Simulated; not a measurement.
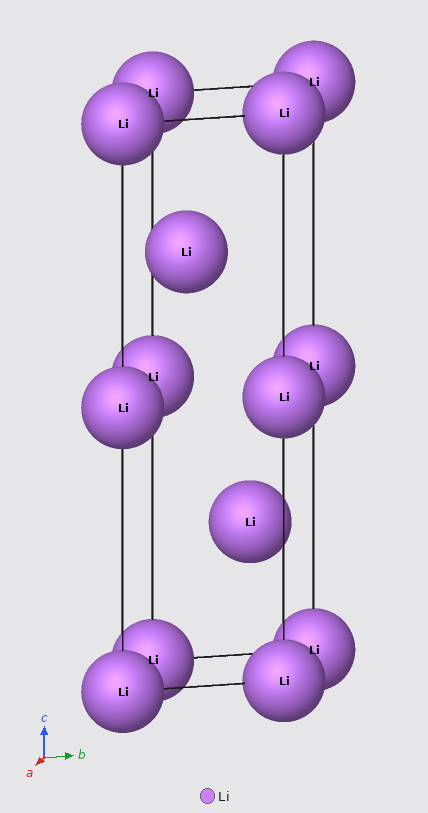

Drawn in the spheres-only manner and seen slightly off an axis. The lines enclose the conventional unit cell; boundary atoms appear with their images.

Cell constants: a = 3.034 Å, b = 3.034 Å, c = 10.216 Å, α = 90.00°, β = 90.00°, γ = 120.00°.

**Determine the atoms per cell.**

4 (lithium), counting shared atoms by their share.

**What is the Hermann-Mauguin symbol of the space group?**

P6_3/mmc (No. 194), with Li on 2a and Li on 2c.

**Which prototype does it follow?**

Double hexagonal close-packed (α-La type).

Origin of the cell: a structure listed in the Materials Project. The atoms were relaxed in a fixed cell with DFT r2SCAN, scalar-relativistic, plane waves, PAW (harder set).

The r2SCAN relaxation behind this (4 atoms in its input) took 1.9 s on one thread (processor not recorded). The program was a development build.
